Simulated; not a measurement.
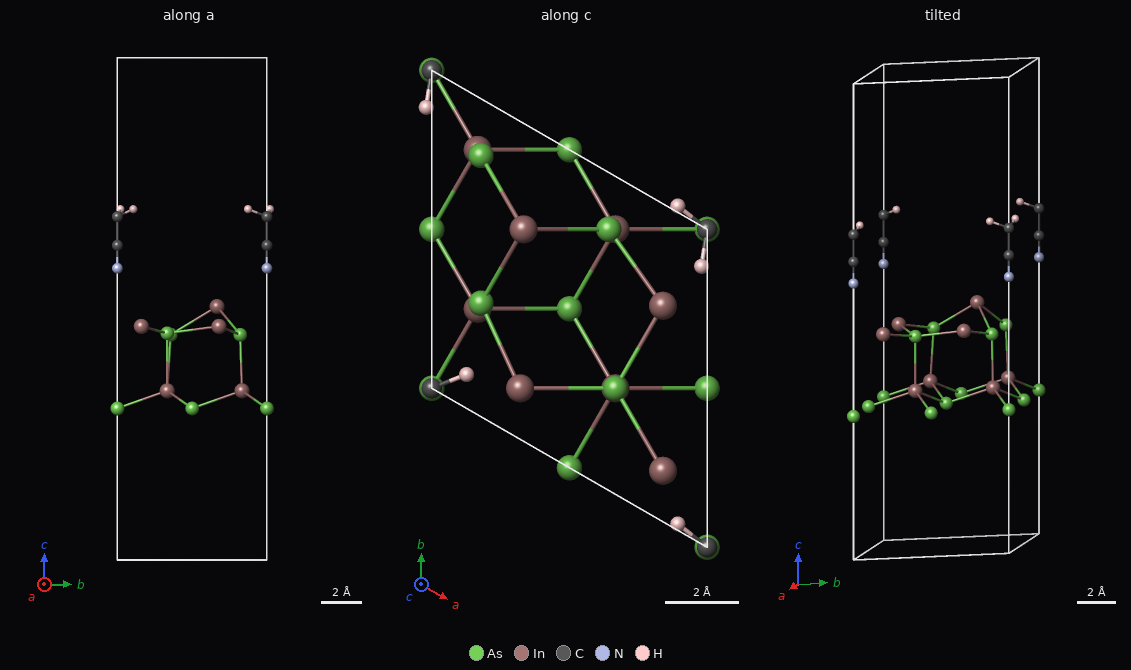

Shown here is a ball-and-stick view of the crystal, taken along the a axis, along the c axis and slightly off an axis. The simulation cell is drawn as a box. Cell: a = 8.749 Å, b = 8.749 Å, c = 25.455 Å, α = 90.00°, β = 90.00°, γ = 120.00°.

Caption:

The material is In8As8H3C2N. Cell content 8 In, 8 As, 3 H, 2 C, 1 N; Z = 1. The N atoms are each bonded to one C at about 1.2 Å. H is linked to one C at about 1.1 Å. C takes two kinds of site: 1a with three H and one C in a distorted tetrahedral arrangement (about 1.1 Å to H, 1.5 Å to C); 1a with one C and one N in a nearly linear arrangement (about 1.5 Å to C, 1.2 Å to N). Within bonding distance, the neighbour counts come to In 3 to 4 (mean 3.5) and As 3 to 4 (mean 3.5).

It goes back to a structure as deposited in the Crystallography Open Database, from which, or from its relaxed cell, a slab was cut and an adsorbate added. The atoms were relaxed in a fixed cell with DFT PBE, scalar-relativistic, plane waves, PAW, but for eight held in place.

The PBE relaxation behind this (22 atoms in its input) took 9.1 min of wall time on 4 threads of Arm Neoverse V2, with a peak memory of 3.3 GiB. Launch command: `dft run input.yaml --threads 4 --pin off --max-ram 10240MiB --backend cpu --events-out ev --progress --plain --runs-dir out`. The host was shared, so the time is rough. The program was a development build.
